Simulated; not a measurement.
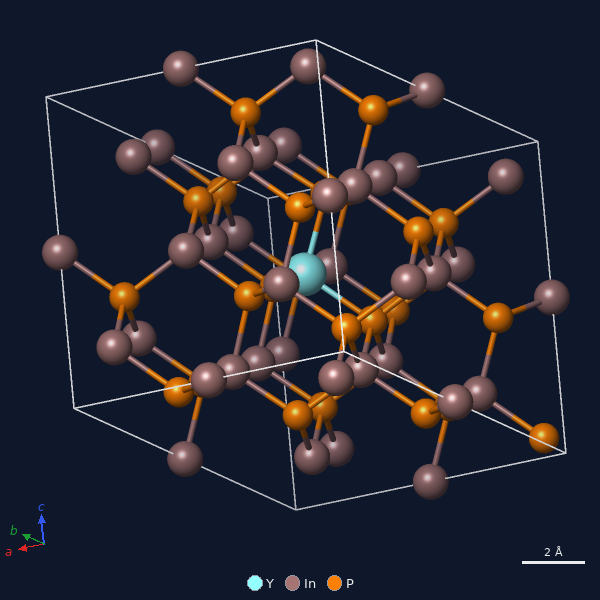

Drawn in the ball-and-stick manner and seen from a general direction. One supercell is framed, with atoms on its boundary repeated. The host is InP, in a cell of 48 sites, and the cell carries a charge of +1.

Describe the defect.

Yttrium on an indium site (a substitutional impurity). It is bonded to four P in a tetrahedral arrangement at about 2.7 Å.

The calculation used DFT PBE, scalar-relativistic, plane waves, PAW, with a 420 eV plane-wave basis, k-grid 2×2×2, Gaussian smearing of 0.01 eV, collinear spins.

Is a magnetic moment found?

No net moment in this solution.

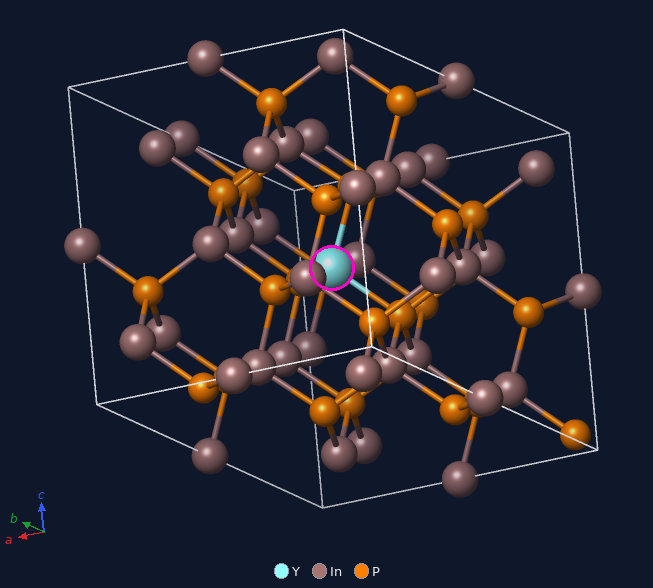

The same cell with a ring at the defect's site.

The atoms were relaxed in the host's cell with DFT PBE, scalar-relativistic, plane waves, PAW.

Run time: a run of the PBE relaxation behind this (48 atoms in its input) needed 5.8 min of wall time on 4 threads of Arm Neoverse V1, with a peak memory of 3.8 GiB. The machine was shared, and the program was a development build.
